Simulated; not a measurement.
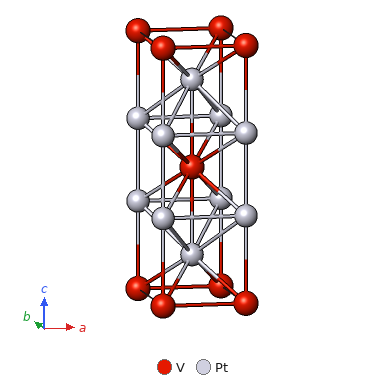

System: VPt₂, space group Immm (No. 71). The picture shows the cell.

Structure:
```
CELL_PARAMETERS angstrom
2.72045 0.00000 0.00000
0.00000 3.79590 0.00000
0.00000 0.00000 8.36775
ATOMIC_POSITIONS crystal
V 0.00000 0.00000 0.00000
V 0.50000 0.50000 0.50000
Pt 0.50000 0.50000 0.83955
Pt 0.00000 0.00000 0.66045
Pt 0.00000 0.00000 0.33955
Pt 0.50000 0.50000 0.16045
```

How it was computed, with an electronic-structure code: energy, stress and cell of a relaxed crystal along a series of strains, atoms and what the cell freedom names relaxed within the symmetry; stress is positive in compression; plane waves with PAW datasets, Γ-centred k mesh; energies extrapolated to zero smearing. Level: r2SCAN, no spin polarisation.

| setting | value |
| --- | --- |
| wave cutoff | 500 eV |
| k mesh | 14×10×4 |
| occupations | Gaussian |
| smearing width | 0.1 eV |
| strain kind | isotropic |
| cell freedom | cell held, all vectors scaled |

Describe the result: the energy change and stress zz against strain. The strain takes the values −6, −4, −2, 0, 2, 4, 6 %.

The energy rises on both sides of the starting structure, which is therefore the lowest of these points. The energy change is 500 meV/atom at strain −6 % and 310 meV/atom at 6 %; the lowest computed point is at strain 0 % (0 meV/atom). The stress zz falls from 76 GPa at strain −6 % to −28 GPa at 6 %, and changes sign near 0 %. The solid is metallic at every point.

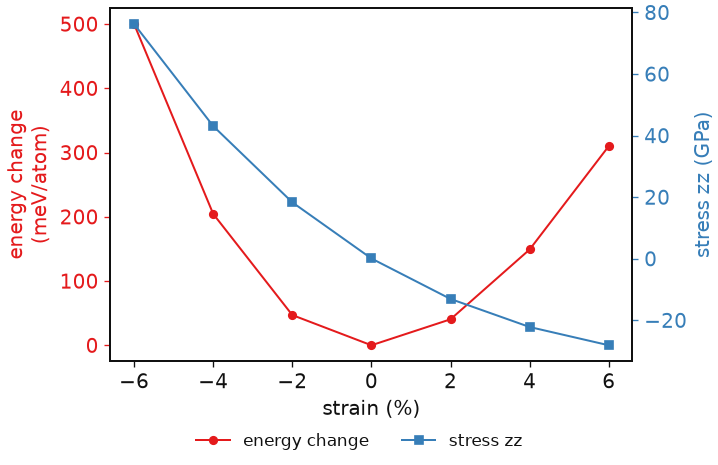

Limits of the calculation: far from the equilibrium volume.

Wall-clock times with 6 atoms in the input: r2SCAN single point, 25 s; r2SCAN relaxation (6 runs), 70 s to 2.3 min each. They ran on one thread of AMD EPYC 9R45 (Zen 5). Launch command: `dft run input.yaml --threads 1 --pin off --max-ram 2560MiB --backend cpu --events-out ev --progress --plain --runs-dir out`. The times give a sense of scale, and aren't a controlled comparison. The hosts were shared, so the times are rough. The program was a development build.
